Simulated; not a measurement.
**Zn₄HO₄: geometry relaxation (part 2 of 2)**

Zn₄HO₄ (defect cell, 9 atoms in the cell); DFT PBEsol, scalar-relativistic, plane waves, PAW, PAW set soft_1, no spin polarisation; cutoff 420 eV, 4×4×8 k-mesh, Gaussian smearing of 0.05 eV. The structure derives from a Materials Project entry.

Geometry of the input (Å; fractional positions):
```
5.5148  0.0000  0.0000
0.0000  5.5148  0.0000
0.0000  0.0000  3.2430
Zn 0.1821  0.1821  0.5000
Zn 0.8179  0.8179  0.5000
Zn 0.6821  0.3179  0.0000
Zn 0.3179  0.6821  0.0000
O  0.8180  0.1820  0.5000
O  0.1820  0.8180  0.5000
O  0.6820  0.6820  0.0000
O  0.3180  0.3180  0.0000
H  1.0000  -0.5180  0.0000
```

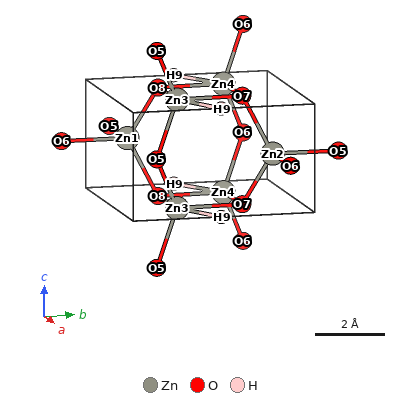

*The geometry at step 2 of the log (ball-and-stick view of the cell of the calculation, seen slightly off an axis; bonded neighbours outside the cell are drawn too; atoms are numbered from 1 in the order of the input).*

What the program printed, continued:
```
relax step   4: F+E_penalty+E_count = -15381.92371800 eV  Δ(F+E_penalty+E_count) = -6.643e-3 eV  max|allowed force component| = 3.757e-1 eV/Å  Δτ_max = 0.2000 Å  (7 SCF iters, dr2 threshold 1.82e-5 eV, accepted)
SCF iter   1: F=—  HF=-15381.978010 eV  |F-HF|=—  |Δ(HF+E_count)|=         —  Δρ=8.71e-3  dr2=5.08e-2  ethr=5.06e-4  ⟨swp⟩=5.0  Hψ=7328  notcnv=0  defer=63
preconditioner: auto → LDOS  [metal: Δε(μ)=0.031 eV  Ē_g=12.881 eV  σ=0.050 eV  W_gap=0.34  n_scr=38 (ndim 8)  ℏωp=31.9 eV  f_vac=0.032  D(μ)=2.12/eV (n_scr^D=10)  β→1.0]
SCF iter   2: F=—  HF=-15381.967804 eV  |F-HF|=—  |Δ(HF+E_count)|=   1.02e-2  Δρ=4.09e-3  dr2=2.36e-2  ethr=6.96e-5  ⟨swp⟩=2.7  Hψ=4741  notcnv=0  defer=156
SCF iter   3: F=—  HF=-15381.959855 eV  |F-HF|=—  |Δ(HF+E_count)|=   7.95e-3  Δρ=1.69e-3  dr2=2.03e-3  ethr=3.24e-5  ⟨swp⟩=2.0  Hψ=4082  notcnv=0  defer=156
SCF iter   4: F=—  HF=-15381.959323 eV  |F-HF|=—  |Δ(HF+E_count)|=   5.33e-4  Δρ=9.00e-4  dr2=6.98e-4  ethr=2.78e-6  ⟨swp⟩=2.0  Hψ=3736  notcnv=0  defer=156
SCF iter   5: F=—  HF=-15381.959181 eV  |F-HF|=—  |Δ(HF+E_count)|=   1.42e-4  Δρ=5.23e-4  dr2=2.67e-4  ethr=9.57e-7  ⟨swp⟩=2.6  Hψ=3728  notcnv=0  defer=156
SCF iter   6: F=—  HF=-15381.959143 eV  |F-HF|=—  |Δ(HF+E_count)|=   3.77e-5  Δρ=2.95e-4  dr2=9.53e-5  ethr=3.66e-7  ⟨swp⟩=1.5  Hψ=2171  notcnv=0  defer=156
SCF iter   7: F=—  HF=-15381.959121 eV  |F-HF|=—  |Δ(HF+E_count)|=   2.20e-5  Δρ=1.18e-4  dr2=1.09e-5  ethr=5.51e-8  ⟨swp⟩=16.1  Hψ=22667  notcnv=0
SCF iter   8: F=-15381.959116 eV  HF=-15381.959118 eV  |F-HF|=2.30e-6  |Δ(HF+E_count)|=   2.86e-6  Δρ=5.29e-5  dr2=2.30e-6  ethr=1.49e-8  ⟨swp⟩=12.0  Hψ=21087  notcnv=0
SCF 5 converged in 8 iterations: F = -15381.959116 eV  dr2 = 2.30e-6
  greatest PAW one-centre occupation: 0.988 electrons in one spin orbital (limit 2), on the Zn atom at site 3 (counted from 0), in its partial waves of l = 2
relax step   5: F+E_penalty+E_count = -15381.95911582 eV  Δ(F+E_penalty+E_count) = -3.540e-2 eV  max|allowed force component| = 3.776e-2 eV/Å  Δτ_max = 0.0711 Å  (8 SCF iters, dr2 threshold 4.02e-5 eV, accepted)
iter 1 solved again at ethr=3.15e-9 eV; its pass at ethr=3.10e-3 eV (dr2=2.30e-6 eV) is discarded
SCF iter   1: F=—  HF=-15381.959088 eV  |F-HF|=—  |Δ(HF+E_count)|=         —  Δρ=5.29e-5  dr2=2.30e-6  ethr=3.15e-9  ⟨swp⟩=1.0  Hψ=5800  notcnv=0
preconditioner: auto → LDOS  [metal: Δε(μ)=0.033 eV  Ē_g=12.871 eV  σ=0.050 eV  W_gap=0.36  n_scr=38 (ndim 8)  ℏωp=31.9 eV  f_vac=0.032  D(μ)=2.13/eV (n_scr^D=10)  β→1.0]
SCF iter   2: F=—  HF=-15381.959118 eV  |F-HF|=—  |Δ(HF+E_count)|=   3.02e-5  Δρ=5.61e-5  dr2=1.65e-6  ethr=3.15e-9  ⟨swp⟩=2.0  Hψ=3772  notcnv=0
SCF iter   3: F=—  HF=-15381.959118 eV  |F-HF|=—  |Δ(HF+E_count)|=   6.45e-7  Δρ=2.00e-5  dr2=4.17e-7  ethr=2.27e-9  ⟨swp⟩=2.0  Hψ=3771  notcnv=0
SCF iter   4: F=—  HF=-15381.959117 eV  |F-HF|=—  |Δ(HF+E_count)|=   7.96e-8  Δρ=1.11e-5  dr2=1.07e-7  ethr=5.71e-10  ⟨swp⟩=2.4  Hψ=3342  notcnv=0
SCF iter   5: F=-15381.959117 eV  HF=-15381.959117 eV  |F-HF|=3.92e-8  |Δ(HF+E_count)|=   1.92e-8  Δρ=7.44e-6  dr2=4.57e-8  ethr=1.37e-10  ⟨swp⟩=9.6  Hψ=15073  notcnv=0
SCF 6 converged in 5 iterations: F = -15381.959117 eV  dr2 = 4.57e-8
relax step   6: F+E_penalty+E_count = -15381.95911744 eV  Δ(F+E_penalty+E_count) = -1.616e-6 eV  max|allowed force component| = 3.745e-2 eV/Å  Δτ_max = 0.0000 Å  (5 SCF iters, accepted)
SCF iter   1: F=—  HF=-15381.960790 eV  |F-HF|=—  |Δ(HF+E_count)|=         —  Δρ=2.67e-3  dr2=3.18e-3  ethr=7.82e-5  ⟨swp⟩=4.3  Hψ=5852  notcnv=0  defer=163
preconditioner: auto → LDOS  [metal: Δε(μ)=0.029 eV  Ē_g=12.880 eV  σ=0.050 eV  W_gap=0.32  n_scr=38 (ndim 8)  ℏωp=31.9 eV  f_vac=0.033  D(μ)=2.25/eV (n_scr^D=10)  β→1.0]
SCF iter   2: F=—  HF=-15381.959993 eV  |F-HF|=—  |Δ(HF+E_count)|=   7.97e-4  Δρ=8.42e-4  dr2=8.77e-4  ethr=4.35e-6  ⟨swp⟩=2.1  Hψ=4571  notcnv=0  defer=159
SCF iter   3: F=—  HF=-15381.959729 eV  |F-HF|=—  |Δ(HF+E_count)|=   2.64e-4  Δρ=5.15e-4  dr2=1.68e-4  ethr=1.20e-6  ⟨swp⟩=2.0  Hψ=3769  notcnv=0  defer=159
SCF iter   4: F=—  HF=-15381.959681 eV  |F-HF|=—  |Δ(HF+E_count)|=   4.77e-5  Δρ=2.53e-4  dr2=5.03e-5  ethr=2.30e-7  ⟨swp⟩=2.0  Hψ=3759  notcnv=0  defer=159
SCF iter   5: F=—  HF=-15381.959702 eV  |F-HF|=—  |Δ(HF+E_count)|=   2.09e-5  Δρ=1.68e-4  dr2=3.02e-5  ethr=6.88e-8  ⟨swp⟩=2.6  Hψ=3877  notcnv=0  defer=159
SCF iter   6: F=—  HF=-15381.959697 eV  |F-HF|=—  |Δ(HF+E_count)|=   4.44e-6  Δρ=1.15e-4  dr2=1.17e-5  ethr=4.13e-8  ⟨swp⟩=2.5  Hψ=3642  notcnv=0  defer=159
SCF iter   7: F=—  HF=-15381.959695 eV  |F-HF|=—  |Δ(HF+E_count)|=   2.71e-6  Δρ=4.81e-5  dr2=1.56e-6  ethr=1.61e-8  ⟨swp⟩=2.0  Hψ=3681  notcnv=0  defer=159
SCF iter   8: F=—  HF=-15381.959694 eV  |F-HF|=—  |Δ(HF+E_count)|=   5.55e-7  Δρ=1.40e-5  dr2=2.18e-7  ethr=2.13e-9  ⟨swp⟩=2.0  Hψ=3735  notcnv=0  defer=159
SCF iter   9: F=-15381.959694 eV  HF=-15381.959694 eV  |F-HF|=9.57e-9  |Δ(HF+E_count)|=   3.07e-8  Δρ=3.82e-6  dr2=1.05e-8  ethr=1.37e-10  ⟨swp⟩=14.9  Hψ=15920  notcnv=0
SCF 7 converged in 9 iterations: F = -15381.959694 eV  dr2 = 1.05e-8
relax step   7: F+E_penalty+E_count = -15381.95969404 eV  Δ(F+E_penalty+E_count) = -5.766e-4 eV  max|allowed force component| = 1.664e-2 eV/Å  Δτ_max = 0.0193 Å  (9 SCF iters, accepted)
SCF converged after 9 iterations
Free energy (F): -15381.959694 eV
Harris-Foulkes:  -15381.959694 eV  (|F-HF|=9.57e-9)
Internal energy: -15381.956888 eV  (E = F + TS)
E sigma→0 (E₀):  -15381.958291 eV
Entropy (-TS):   -0.002806 eV (-0.312 meV/atom)
Fermi energy:    7.428217 eV
--- Per-component energies (eV) ---
  E_band       = 89.255108
  E_kinetic    = 1270.871254
  E_local      = -9019.880708  (includes V_loc(G=0)·N_el)
  E_nonlocal   = 3508.311919
  E_hartree    = 3381.672793
  E_xc         = -599.759355
  E_vxc        = -576.215989  (∫ρ·V_xc dr)
  E_paw        = -8071.753475  (= ΣΔE_a)
  E_vpaw       = -1857.180557  (= ΣTr[D̂ρ^β])
  E_aug_tail   = 0.001308  (compensation charges beyond the density's cutoff)
  E_ewald      = -5854.751199
  E_core_change = 3.330575  (= ΣΔE_core)
  E_smearing   = -0.002806  (= −TS)
  E_closure    = -0.000000  (closes the sum)
  Σ components = -15381.959694   (vs F -15381.959694, Δ=0.00e0)
--- Forces (eV/Å), atoms counted from 1 ---
  atom   1  Zn    -0.00577115    -0.00047479     0.00000000
  atom   2  Zn     0.01063829     0.00012981     0.00000000
  atom   3  Zn     0.01589136     0.00803554     0.00000000
  atom   4  Zn    -0.01663659    -0.01042331     0.00000000
  atom   5  O      0.00430276     0.00767670     0.00000000
  atom   6  O     -0.00505426    -0.00323923     0.00000000
  atom   7  O      0.00257729     0.00968089     0.00000000
  atom   8  O     -0.00296107    -0.01126630     0.00000000
  atom   9  H     -0.00299418    -0.00012281     0.00000000
  max |Σ_I F_I| component: 7.57e-6 eV/Å
--- Stress (GPa, compression-positive) ---
       -2.622331      -1.101528       0.000000
       -1.101529       2.339043       0.000000
        0.000000       0.000000       0.051150
  P = ⅓ Tr σ = -0.0774 GPa (-0.774 kbar)
--- Band table (eV; the first three rows and the last of 50) ---
  k-point 0: bands = ["-11.3023", "-10.5240", "-10.4381", "-10.4082", "0.3139", "0.5236", "0.6181", "0.6922", "0.8582", "0.9675", "0.9720", "1.1907", "1.2065", "1.2962", "1.4702", "1.6082", "1.7954", "1.9939", "2.0084", "2.0693", "2.1091", "2.2426", "2.2825", "2.2873", "2.3931", "3.0077", "3.0116", "3.3003", "4.3672", "5.0618", "5.7730", "5.9159", "5.9471", "6.4408", "6.4753", "6.5267", "6.6993", "10.2037", "11.6859", "11.9740", "13.7895", "15.1197", "15.5160", "15.6791", "17.4429", "18.8862"]
  k-point 1: bands = ["-11.2367", "-10.4905", "-10.4340", "-10.3770", "0.4451", "0.5526", "0.6249", "0.6967", "0.8878", "0.9729", "1.0504", "1.1850", "1.2400", "1.3063", "1.4467", "1.6440", "1.8042", "1.9500", "1.9983", "2.0432", "2.1347", "2.2264", "2.2570", "2.4024", "2.4211", "3.0359", "3.0661", "3.3492", "3.8906", "4.8718", "5.4175", "5.6250", "5.6889", "6.1835", "6.3724", "6.4229", "7.1664", "10.3896", "12.0827", "12.3703", "14.2185", "14.9334", "15.4818", "15.5887", "17.4247", "18.3062"]
  k-point 2: bands = ["-11.0619", "-10.4371", "-10.4078", "-10.3010", "0.4447", "0.6963", "0.7978", "0.8685", "0.8894", "1.0797", "1.1313", "1.1527", "1.2858", "1.4075", "1.5071", "1.7283", "1.8456", "1.9367", "1.9606", "2.0468", "2.1052", "2.1806", "2.2631", "2.3849", "2.6749", "2.9085", "3.0907", "3.2310", "3.4282", "4.3456", "4.7997", "5.0571", "5.2115", "5.8456", "6.0892", "6.1355", "7.6404", "10.8691", "12.9309", "13.2841", "14.4921", "14.7817", "15.0378", "15.7728", "17.0612", "17.1342"]
  k-point 49: bands = ["-10.6188", "-10.5226", "-10.3287", "-10.2190", "-0.0421", "0.5548", "0.5570", "0.5878", "0.9138", "0.9309", "1.1480", "1.2965", "1.3627", "1.4534", "1.5296", "1.6420", "2.0396", "2.0403", "2.0815", "2.1802", "2.2367", "2.2845", "2.4073", "2.4230", "2.5684", "2.8640", "2.9136", "2.9490", "4.5505", "4.5549", "5.0008", "5.1915", "5.2379", "5.3489", "5.4921", "5.5054", "6.7597", "11.7521", "12.5497", "12.8578", "14.2897", "14.5031", "14.6086", "14.9598", "17.0822", "17.1334"]
--- Relaxed structure (7 steps of the walk, 7 accepted, 0 SCFs on fresh bases) ---
  F+E_penalty+E_count = -15381.95969404 eV   max|allowed force component| = 1.664e-2 eV/Å
  atoms:
    - { symbol: Zn, position: [0.20819802821046585, 0.1601471497515549, 0.5] }
    - { symbol: Zn, position: [0.7916511192357942, 0.83589766870843, 0.5] }
    - { symbol: Zn, position: [0.7200592749678577, 0.34917652822661366, 0.0] }
    - { symbol: Zn, position: [0.27999647813679984, 0.6469462182749248, 0.0] }
    - { symbol: O, position: [0.8399416875132435, 0.19007236656518312, 0.5] }
    - { symbol: O, position: [0.15997795453175398, 0.8058924936974163, 0.5] }
    - { symbol: O, position: [0.6367037037692115, 0.7077114130013629, 0.0] }
    - { symbol: O, position: [0.3633011257505953, 0.2883303671866311, 0.0] }
    - { symbol: H, position: [1.0002111627842785, -0.5021765186121165, 0.0] }
```

Trajectory as extended XYZ (Å, eV, eV/Å), 7 frames, from step=1 to step=7:
```
9
Lattice="5.5148 0.0000 0.0000 0.0000 5.5148 0.0000 0.0000 0.0000 3.2430" Properties=species:S:1:pos:R:3:forces:R:3 step=1 energy=-15381.62634
Zn    1.0041    1.0041    1.6215   -0.2309  -0.1470   0.0000
Zn    4.5108    4.5108    1.6215    0.1932   0.0712   0.0000
Zn    3.7615    1.7533    0.0000    0.5072   0.1210   0.0000
Zn    1.7533    3.7615    0.0000   -0.4048   0.0197   0.0000
O     4.5111    1.0037    1.6215   -0.2588  -0.4995   0.0000
O     1.0037    4.5111    1.6215    0.1862   0.4062   0.0000
O     3.7611    3.7611    0.0000   -0.6150   0.3280   0.0000
O     1.7537    1.7537    0.0000    0.6470  -0.3270   0.0000
H     5.5150   -2.8567    0.0000   -0.0240   0.0274   0.0000
9
Lattice="5.5148 0.0000 0.0000 0.0000 5.5148 0.0000 0.0000 0.0000 3.2430" Properties=species:S:1:pos:R:3:forces:R:3 step=2 energy=-15381.75533
Zn    1.0135    1.0041    1.6215   -0.1188  -0.0953   0.0000
Zn    4.4966    4.5029    1.6215    0.1079   0.0672   0.0000
Zn    3.8152    1.7757    0.0000    0.3473   0.2246   0.0000
Zn    1.7016    3.7413    0.0000   -0.2894  -0.1503   0.0000
O     4.5178    0.9825    1.6215   -0.1566  -0.2520   0.0000
O     0.9900    4.5232    1.6215    0.1120   0.2151   0.0000
O     3.7029    3.7903    0.0000   -0.4472   0.1758   0.0000
O     1.8104    1.7228    0.0000    0.4733  -0.2142   0.0000
H     5.5263   -2.8404    0.0000   -0.0288   0.0290   0.0000
9
Lattice="5.5148 0.0000 0.0000 0.0000 5.5148 0.0000 0.0000 0.0000 3.2430" Properties=species:S:1:pos:R:3:forces:R:3 step=3 energy=-15381.91707
Zn    1.0669    0.9576    1.6215    0.2158  -0.0820   0.0000
Zn    4.4379    4.5380    1.6215   -0.1824   0.1224   0.0000
Zn    3.9582    1.8887    0.0000   -0.2526   0.1514   0.0000
Zn    1.5628    3.6255    0.0000    0.2124  -0.2380   0.0000
O     4.5591    1.0003    1.6215    0.1989   0.0819   0.0000
O     0.9404    4.4931    1.6215   -0.1688  -0.0458   0.0000
O     3.5486    3.8936    0.0000    0.0171  -0.2199   0.0000
O     1.9670    1.6069    0.0000   -0.0284   0.2071   0.0000
H     5.5333   -2.8010    0.0000   -0.0121   0.0230   0.0000
9
Lattice="5.5148 0.0000 0.0000 0.0000 5.5148 0.0000 0.0000 0.0000 3.2430" Properties=species:S:1:pos:R:3:forces:R:3 step=4 energy=-15381.92372
Zn    1.2182    0.8268    1.6215   -0.3757   0.0174   0.0000
Zn    4.3103    4.6659    1.6215    0.2794  -0.0451   0.0000
Zn    3.9648    1.9460    0.0000    0.2929  -0.0686   0.0000
Zn    1.5415    3.5437    0.0000   -0.2350   0.1276   0.0000
O     4.6705    1.0896    1.6215   -0.0768  -0.2018   0.0000
O     0.8465    4.4064    1.6215    0.0854   0.1983   0.0000
O     3.5050    3.9049    0.0000   -0.1237   0.2137   0.0000
O     2.0059    1.5939    0.0000    0.1530  -0.2532   0.0000
H     5.5116   -2.7747    0.0000    0.0004   0.0116   0.0000
9
Lattice="5.5148 0.0000 0.0000 0.0000 5.5148 0.0000 0.0000 0.0000 3.2430" Properties=species:S:1:pos:R:3:forces:R:3 step=5 energy=-15381.95912
Zn    1.1604    0.8683    1.6215   -0.0236   0.0378   0.0000
Zn    4.3547    4.6245    1.6215    0.0226  -0.0376   0.0000
Zn    3.9768    1.9344    0.0000   -0.0044  -0.0023   0.0000
Zn    1.5379    3.5583    0.0000    0.0061  -0.0002   0.0000
O     4.6415    1.0562    1.6215   -0.0002   0.0089   0.0000
O     0.8737    4.4366    1.6215   -0.0015  -0.0105   0.0000
O     3.5043    3.9109    0.0000   -0.0113  -0.0119   0.0000
O     2.0107    1.5815    0.0000    0.0105   0.0154   0.0000
H     5.5144   -2.7682    0.0000    0.0015   0.0003   0.0000
9
Lattice="5.5148 0.0000 0.0000 0.0000 5.5148 0.0000 0.0000 0.0000 3.2430" Properties=species:S:1:pos:R:3:forces:R:3 step=6 energy=-15381.95912
Zn    1.1604    0.8683    1.6215   -0.0237   0.0374   0.0000
Zn    4.3547    4.6245    1.6215    0.0228  -0.0373   0.0000
Zn    3.9768    1.9344    0.0000   -0.0045  -0.0027   0.0000
Zn    1.5379    3.5583    0.0000    0.0064   0.0003   0.0000
O     4.6415    1.0562    1.6215   -0.0003   0.0088   0.0000
O     0.8737    4.4366    1.6215   -0.0014  -0.0104   0.0000
O     3.5043    3.9109    0.0000   -0.0111  -0.0120   0.0000
O     2.0107    1.5815    0.0000    0.0104   0.0155   0.0000
H     5.5144   -2.7682    0.0000    0.0015   0.0002   0.0000
9
Lattice="5.5148 0.0000 0.0000 0.0000 5.5148 0.0000 0.0000 0.0000 3.2430" Properties=species:S:1:pos:R:3:forces:R:3 step=7 energy=-15381.95969
Zn    1.1482    0.8832    1.6215   -0.0058  -0.0005   0.0000
Zn    4.3658    4.6098    1.6215    0.0106   0.0001   0.0000
Zn    3.9710    1.9256    0.0000    0.0159   0.0080   0.0000
Zn    1.5441    3.5678    0.0000   -0.0166  -0.0104   0.0000
O     4.6321    1.0482    1.6215    0.0043   0.0077   0.0000
O     0.8822    4.4443    1.6215   -0.0051  -0.0032   0.0000
O     3.5113    3.9029    0.0000    0.0026   0.0097   0.0000
O     2.0035    1.5901    0.0000   -0.0030  -0.0113   0.0000
H     5.5160   -2.7694    0.0000   -0.0030  -0.0001   0.0000
```

Results in brief:

| quantity | value |
| --- | --- |
| outcome | converged |
| electrons treated | 73 |
| free energy | −15381.9597 eV |
| Fermi energy | 7.428 eV |
| gap on the k-point mesh | none (metallic) |
| pressure | −0.08 GPa |
| final volume | 98.63 Å³ |
| largest force (length of the vector) at the end | 0.020 eV/Å |
| hardware | 4 threads of Arm Neoverse N1, 98 GiB of memory available, shared host |
| wall time | 1.9 min (CPU time 7.4 min) |
| peak memory | 0.51 GiB |

Warnings of the run: the PAW datasets were made with another functional; the SCF threshold is looser than advised for the printed stress. The cell holds an odd number of electrons but the run has no spin polarisation, so it comes out as a metal.
